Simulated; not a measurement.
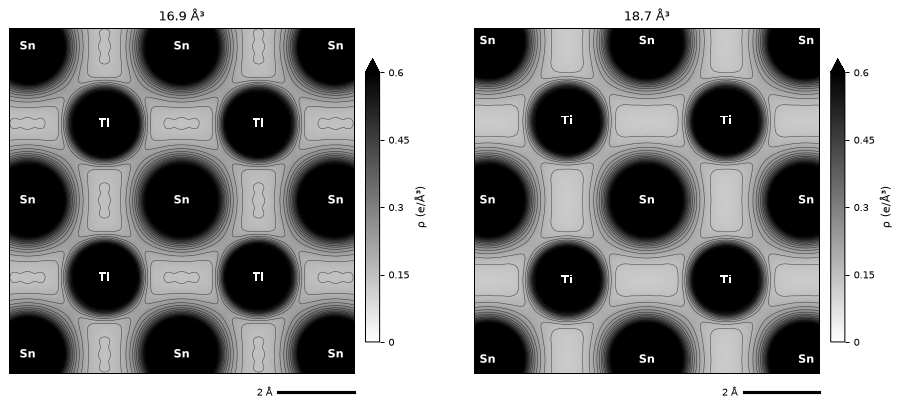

Ti3Sn. The valence charge density (pseudo) of cells scaled evenly to different volumes (given per atom above each panel), on the (100) plane of each (indices in the axes of the cell below), at one length scale and on one colour scale.

A structure from a database of computed crystals, not necessarily the ambient phase.

Level of theory: Kohn-Sham DFT of a periodic cell, PBEsol, built-in PAW.

The density is the valence pseudo-density of a PAW calculation; it isn't the true density close to the nuclei.

The largest cell:

```
CELL_PARAMETERS angstrom
4.21163 0.00000 0.00000
0.00000 4.21163 0.00000
0.00000 0.00000 4.21163
ATOMIC_POSITIONS crystal
Sn 0.00000 0.00000 0.00000
Ti 0.00000 0.50000 0.50000
Ti 0.50000 0.00000 0.50000
Ti 0.50000 0.50000 0.00000
```

| volume (Å³/atom) | Ti–Sn contact in the plane (Å) | ρ at its midpoint (e/Å³) | pressure (GPa) | 
| --- | --- | --- | --- |
| 16.88 | 2.879 | 0.244 | 3.9 | 
| 18.32 | 2.959 | ? | ? | 
| 18.68 | 2.978 | 0.213 | −7.6 | 

Question: Estimate the missing row, and compare with the calculation.

Answer: Over the known rows ln ρ falls by 1.37 per Å of Ti–Sn distance (the line through the two), which gives 0.219 e/Å³ at 2.959 Å; the calculation gives 0.219 e/Å³. For the pressure, a straight line in volume between the neighbouring rows gives −5.3 GPa; the calculation gives −5.7, lower because pressure rises ever faster on compression.

Time and hardware: 3 timed runs behind this (PBEsol single point; inputs of 4 atoms) took 2.2 to 2.3 s of wall time each, on one thread of Intel Xeon at 2.3 GHz. Launch command: `dft run input.yaml --threads 1 --pin off --max-ram 3584MiB --backend cpu --events-out ev --progress --plain --runs-dir out`. The hosts were shared, and the program was a development build.
